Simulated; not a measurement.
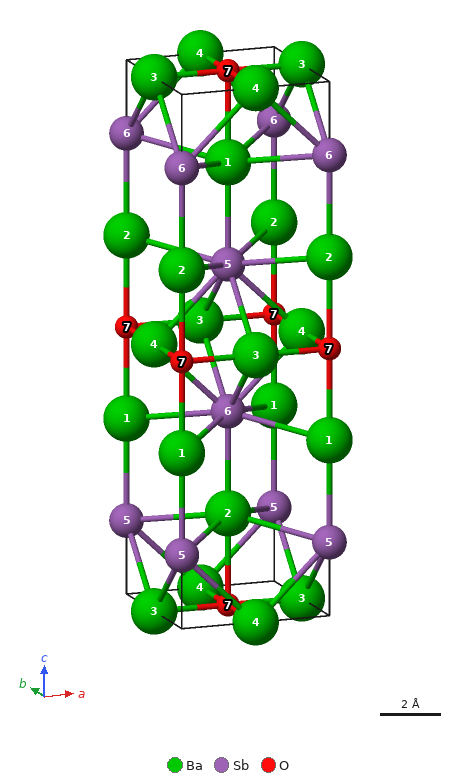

Figure 1. The input geometry (ball-and-stick view of the cell 2 times as large as that of the calculation, set on its symmetry axes, seen slightly off an axis; atoms are numbered from 1 in the order of the input). An atom can appear more than once, as a periodic image.

## Run report: Ba$_{4}$Sb$_{2}$O, single-point calculation

System: Ba$_{4}$Sb$_{2}$O (I4/mmm, 7 atoms in the cell).
Method: DFT, PBE, plane waves, PAW, no spin polarisation.

The structure derives from an entry of the Crystallography Open Database. Figures and captions count atoms from 1; the log counts them from 0 in places.

## The input
```yaml
crystal:
  lattice:
    - [-2.6421501224, 2.6421501224, 9.2122565236]
    - [2.6421501224, -2.6421501224, 9.2122565236]
    - [2.6421501224, 2.6421501224, -9.2122565236]
  atoms:
    - { symbol: Ba, position: [0.328583219, 0.328583219, 0.0] }
    - { symbol: Ba, position: [0.671416781, 0.671416781, 0.0] }
    - { symbol: Ba, position: [0.5, 0.0, 0.5] }
    - { symbol: Ba, position: [0.0, 0.5, 0.5] }
    - { symbol: Sb, position: [0.137579633, 0.137579633, 0.0] }
    - { symbol: Sb, position: [0.862420367, 0.862420367, 0.0] }
    - { symbol: O, position: [0.5, 0.5, 0.0] }
basis:
  ecutwfc: 420
kpoints:
  mp_grid: { grid: [8, 8, 8] }
hamiltonian:
  xc: pbe
scf:
  occupations: { method: gaussian, width: 0.02 }
  mixing: { algorithm: broyden, beta: 0.5 }
output:
  forces: true
  eigenvalues: true
  stress: true
```

Run as:
```bash
dft run input.yaml --threads 1 --pin off --max-ram 2560MiB --backend cpu --events-out ev --progress --plain --runs-dir out
```

## Log
```
basis.fft_grid_basis auto: the FFT boxes are laid along the combinations [[1, 0, 1], [0, 1, 1], [0, 0, 1]] of the cell's own vectors, 5.284, 5.284 and 9.941 Å long. The dense box has 36×36×72 points. Along the cell's own vectors, as sized, it would have 72×72×72, 4.00 times as many. Of the 16 symmetry operations that the crystal satisfies within crystal.symmetry.tolerance (time reversal apart; of a slab, those that keep its plane) the dense box along the cell's own vectors carries 16, and the one as laid loses 12 of those. basis.fft_grid_basis: typed keeps the cell's own vectors: state it where this run's energies or levels are differenced outside the engine with another run's, or held beside a run that keeps those vectors.
Engine: dft, aarch64-unknown-linux-gnu
Pseudopotentials: kind: paw
Pseudopotential: Ba, paw, valence charge 10, recommended cutoff 420 eV (normal), Ba.paw
Pseudopotential: Sb, paw, valence charge 15, recommended cutoff 420 eV (normal), Sb.paw
Pseudopotential: O, paw, valence charge 6, recommended cutoff 420 eV (normal), O.paw
Functional definition: PBE
  parameter kappa = 0.804
  parameter beta = 0.06672455060314922
  exchange = pbe_x(kappa = kappa, mu = beta*pi^2/3)
  correlation = pbe_c(beta = beta)
Crystal: 7 atoms, lattice volume = 257.241 Å³
Basis set: ecut = 420 eV, 5023 PW (Γ), FFT grids on a1+a3, a2+a3, a3, exchange–correlation on 72×72×144 points (8 copies of the dense FFT grid, shifted against one another)
Bands: 46, of which v1, the nominal top of the filled ones, is band 38 counted from 1 (37 counted from 0)
Symmetry: 16 space group operations
Space group: I4/mmm (ITA 139), of the structure as read, at distance tolerance 6.4e-5 Å
k-points: 59 of 512
Non-local potential: Ba, projectors of the file, l = 0: 3, l = 1: 2, l = 2: 2, l = 3: 2
Non-local potential: Sb, projectors of the file, l = 0: 2, l = 1: 2, l = 2: 2, l = 3: 2
Non-local potential: O, projectors of the file, l = 0: 2, l = 1: 2, l = 2: 1
PAW form: soft (Blöchl's): semilocal exchange-correlation on the pseudo side does not see the compensation charge
PAW one-centre angular grid: Ba, 194 points (default); XC on 64 Gauss nodes
PAW one-centre angular grid: Sb, 590 points (default); XC on 64 Gauss nodes
PAW one-centre angular grid: O, 110 points (default); XC on 64 Gauss nodes
Initial density: superposition of atomic densities (neutral atoms: chi_scale 0, normalization atom), corrected by the library's trained network
Initial wavefunctions: pseudopotential atomic-orbital guess
Functional: x = pbe(κ = 0.804, μ = 0.2195149727645171), c = pbe(β = 0.06672455060314922)
SCF iter   1: F=—  HF=-37342.878051 eV  |F-HF|=—  |Δ(HF+E_count)|=         —  Δρ=1.30e-3  dr2=8.56e-3  ethr=1.77e-3  ⟨swp⟩=12.1  Hψ=15499  notcnv=0  defer=1
preconditioner: auto → Resta (q_TF=auto, 2.227 Å⁻¹)  ε∞=3.3  [insulator: Δε(μ)=0.674 eV  Ē_g=10.393 eV  σ=0.020 eV  W_gap=1.00  n_scr=50 (ndim 8)  ℏωp=15.7 eV  f_vac=0.009  D(μ)=0.00/eV (n_scr^D=0)  ε∞_Penn≈3.3]
SCF iter   2: F=—  HF=-37342.877751 eV  |F-HF|=—  |Δ(HF+E_count)|=   3.00e-4  Δρ=8.40e-4  dr2=1.29e-3  ethr=1.13e-5  ⟨swp⟩=3.0  Hψ=5994  notcnv=0  defer=143  κ⁻¹=1.0e0(r=1)
SCF iter   3: F=—  HF=-37342.877929 eV  |F-HF|=—  |Δ(HF+E_count)|=   1.78e-4  Δρ=3.51e-4  dr2=3.18e-4  ethr=1.69e-6  ⟨swp⟩=2.0  Hψ=3884  notcnv=0  defer=84  κ⁻¹=6.2e-2(r=2)
automatic band count: iteration 3 solves 45 bands in place of 46: the levels show a gap, and the empty bands left out lie too high to hold charge; the band table lists the bands solved (type scf.n_extra_bands for more)
SCF iter   4: F=—  HF=-37342.878111 eV  |F-HF|=—  |Δ(HF+E_count)|=   1.82e-4  Δρ=1.92e-4  dr2=7.72e-5  ethr=4.18e-7  ⟨swp⟩=2.0  Hψ=3863  notcnv=0  defer=84  κ⁻¹=7.9e-3(r=3)
SCF iter   5: F=—  HF=-37342.878305 eV  |F-HF|=—  |Δ(HF+E_count)|=   1.94e-4  Δρ=5.59e-5  dr2=1.08e-5  ethr=1.02e-7  ⟨swp⟩=2.8  Hψ=4244  notcnv=0  defer=84  κ⁻¹=6.6e-4(r=4)
SCF iter   6: F=—  HF=-37342.878318 eV  |F-HF|=—  |Δ(HF+E_count)|=   1.32e-5  Δρ=1.88e-5  dr2=9.62e-7  ethr=1.42e-8  ⟨swp⟩=2.0  Hψ=3928  notcnv=0  defer=84  κ⁻¹=2.5e-5(r=5)
SCF iter   7: F=-37342.878319 eV  HF=-37342.878319 eV  |F-HF|=8.34e-8  |Δ(HF+E_count)|=   1.18e-6  Δρ=4.99e-6  dr2=6.53e-8  ethr=1.32e-10  ⟨swp⟩=8.8  Hψ=14827  notcnv=0
SCF 1 converged in 7 iterations: F = -37342.878319 eV  dr2 = 6.53e-8
  greatest PAW one-centre occupation: 0.995 electrons in one spin orbital (limit 2), on the Sb atom at site 5 (counted from 0), in its partial waves of l = 2
```

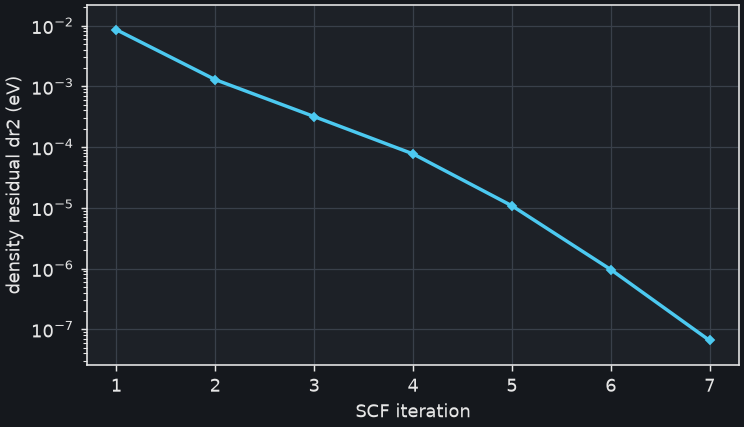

Figure 2. Convergence of the self-consistent field: density residual dr2 against the SCF iteration. The residual falls at every step.

```
SCF converged after 7 iterations
Stability not checked: this state was not tested for a lower state beside it, because the mixer in use, unlike msr1, does not test its closes by its own steps (another_mixer; see scf.mixing.algorithm and scf.lower_state_search)
Free energy (F): -37342.878319 eV
Harris-Foulkes:  -37342.878319 eV  (|F-HF|=8.34e-8)
Internal energy: -37342.878319 eV  (E = F + TS)
E sigma→0 (E₀):  -37342.878319 eV
Fermi energy:    8.087541 eV
--- Per-component energies (eV) ---
  E_band       = -577.711883
  E_kinetic    = 1264.338705
  E_local      = -5531.739080  (includes V_loc(G=0)·N_el)
  E_nonlocal   = 1001.925987
  E_hartree    = 2346.591657
  E_xc         = -1025.451385
  E_vxc        = -832.538396  (∫ρ·V_xc dr)
  E_paw        = -30214.627579  (= ΣΔE_a)
  E_vpaw       = -1172.887779  (= ΣTr[D̂ρ^β])
  E_aug_tail   = 0.002371  (compensation charges beyond the density's cutoff)
  E_ewald      = -5183.918995
  E_smearing   = -0.000000  (= −TS)
  E_closure    = 0.000000  (closes the sum)
  Σ components = -37342.878319   (vs F -37342.878319, Δ=0.00e0)
--- Forces (eV/Å), atoms counted from 1 ---
  atom   1  Ba    -0.00000000     0.00000000     0.00074061
  atom   2  Ba     0.00000000     0.00000000    -0.00074061
  atom   3  Ba     0.00000000     0.00000000     0.00000000
  atom   4  Ba     0.00000000    -0.00000000    -0.00000000
  atom   5  Sb    -0.00000000    -0.00000000    -0.00022669
  atom   6  Sb     0.00000000    -0.00000000     0.00022669
  atom   7  O      0.00000000    -0.00000000     0.00000000
  max |Σ_I F_I| component: 3.17e-19 eV/Å
--- Stress (GPa, compression-positive) ---
        0.005132       0.000000       0.000000
        0.000000       0.005132      -0.000000
        0.000000       0.000000       0.005937
  P = ⅓ Tr σ = 0.0054 GPa (0.054 kbar)
--- Band table (eV; the first three rows and the last of 59) ---
  k-point 0: bands = ["-20.2601", "-20.2462", "-19.7052", "-19.5038", "-19.4915", "-19.4915", "-19.4873", "-19.4815", "-19.4815", "-19.4815", "-19.4815", "-19.4799", "-19.4779", "-19.4391", "-9.0135", "-5.6356", "-5.5528", "-5.5528", "-5.4754", "-5.4591", "-5.4591", "-5.2976", "-5.2976", "-4.9381", "-4.7457", "-4.4508", "-4.4508", "-0.1475", "0.2751", "5.2327", "5.8240", "6.1992", "6.1992", "7.0704", "7.0704", "7.5123", "7.6721", "7.6721", "8.8324", "8.9313", "9.0941", "9.4094", "9.4248", "9.4248", "9.5583"]
  k-point 1: bands = ["-20.2583", "-20.2465", "-19.6872", "-19.5102", "-19.4915", "-19.4915", "-19.4872", "-19.4829", "-19.4815", "-19.4815", "-19.4811", "-19.4793", "-19.4782", "-19.4485", "-9.1222", "-5.6408", "-5.5229", "-5.4765", "-5.4723", "-5.4568", "-5.4329", "-5.2897", "-5.2272", "-4.9299", "-4.7600", "-4.5221", "-4.4243", "-0.0416", "0.2841", "5.1572", "5.9016", "5.9602", "6.0031", "6.7518", "7.0284", "7.0608", "7.3354", "7.4831", "8.8641", "9.2741", "9.4357", "9.4750", "9.6660", "9.7985", "10.1516"]
  k-point 2: bands = ["-20.2545", "-20.2475", "-19.6440", "-19.5360", "-19.4912", "-19.4912", "-19.4871", "-19.4853", "-19.4815", "-19.4815", "-19.4806", "-19.4788", "-19.4762", "-19.4612", "-9.3638", "-5.6243", "-5.5311", "-5.5188", "-5.4288", "-5.4205", "-5.4047", "-5.3479", "-4.8987", "-4.8916", "-4.7935", "-4.4988", "-4.3567", "0.1595", "0.2502", "4.9815", "5.2690", "5.3743", "6.3918", "6.4720", "6.5572", "6.8867", "7.0504", "7.1445", "9.0884", "9.5233", "9.9036", "9.9491", "10.5554", "10.5608", "10.6380"]
  k-point 58: bands = ["-20.2571", "-20.2491", "-19.7056", "-19.5038", "-19.4915", "-19.4915", "-19.4873", "-19.4816", "-19.4816", "-19.4814", "-19.4814", "-19.4805", "-19.4770", "-19.4391", "-9.0131", "-5.6604", "-5.5831", "-5.5831", "-5.4027", "-5.3883", "-5.3883", "-5.3376", "-5.3376", "-4.9995", "-4.7457", "-4.4514", "-4.4514", "-0.0155", "0.1708", "5.2406", "6.0141", "6.1985", "6.1985", "6.9515", "6.9515", "6.9745", "7.7525", "7.7525", "8.4222", "8.9321", "8.9592", "9.8757", "10.2323", "10.2323", "10.2495"]
```

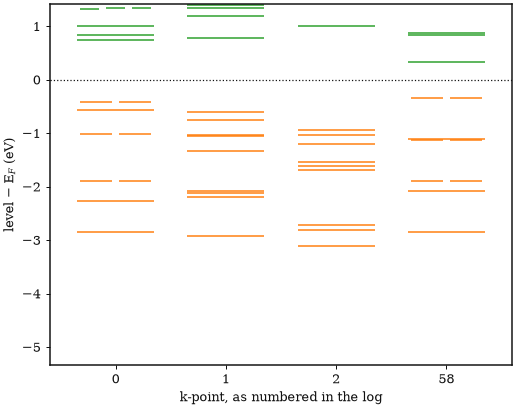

Figure 3. Kohn–Sham levels near the Fermi level (dotted) at the few k-points that the log prints; levels within 0.02 eV of each other stand side by side. Among these points the highest filled and lowest empty levels are 0.67 eV apart, which is the gap on the mesh.

## Results in brief

```csv
quantity,value
outcome,converged
space group (tolerance 0.01 Å),I4/mmm (139)
electrons treated,76
free energy,−37342.8783 eV
Fermi energy,8.088 eV
gap on the k-point mesh,0.67 eV
pressure,0.01 GPa
largest force (length of the vector),0.001 eV/Å
hardware,"1 thread of Arm Neoverse V2, 24 GiB of memory available, shared host"
wall time,51 s
peak memory,0.76 GiB
```

## Notes

Settings chosen away from the usual ones: scf.mixing.algorithm set to broyden; scf.mixing.beta set to 0.5.
